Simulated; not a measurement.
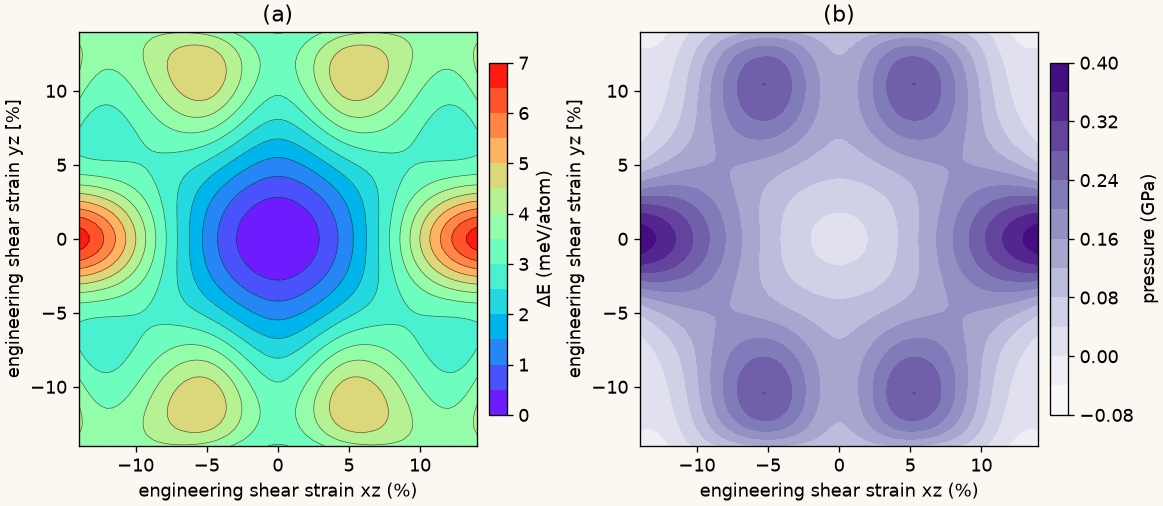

WS₂ (P6_3/mmc, No. 194; 6 atoms in the cell). 
- The energy is mapped over two homogeneous strains (x along [1 0 0], y along [1 2 0], z along [0 0 1] of the conventional cell).
- The first coordinate is: engineering shear strain xz; the second: engineering shear strain yz.
- Relaxed at each point: the atoms inside the fixed cell.
- The scan uses a 7 × 7 grid; 16 points were computed and 33 follow by symmetry.
- Points are written as (first, second).
- Energies: meV/atom, counted from the lowest grid point.
- Level of theory: DFT PBEsol, scalar-relativistic, plane waves, PAW. Settings: cutoff 420 eV, k-mesh 12×12×2 in the order of the run's cell vectors, gaussian smearing 0.05 eV, no spin polarisation.

Panel (a) is the energy; panel (b) is the computed pressure, in GPa.

In the figure: filled contours. Between grid points the surface is interpolated.

### How does the pressure vary over the map, and what is it at the lowest grid point?

It runs from −0.06 GPa at (−14.0 %, −14.0 %) to 0.39 GPa at (−14.0 %, 0.0 %). At the lowest grid point, (0.0 %, 0.0 %), it is 0.03 GPa.

PAW datasets: the set soft_1.

The run behind this (6 atoms in its input) took 48 min of wall time on 2 threads of Arm Neoverse N1. Command: `dft run input.yaml --threads 2 --pin off --max-ram 4096MiB --backend cpu --events-out ev --progress --plain --runs-dir out`. The host was shared with other jobs. The program was a development build.
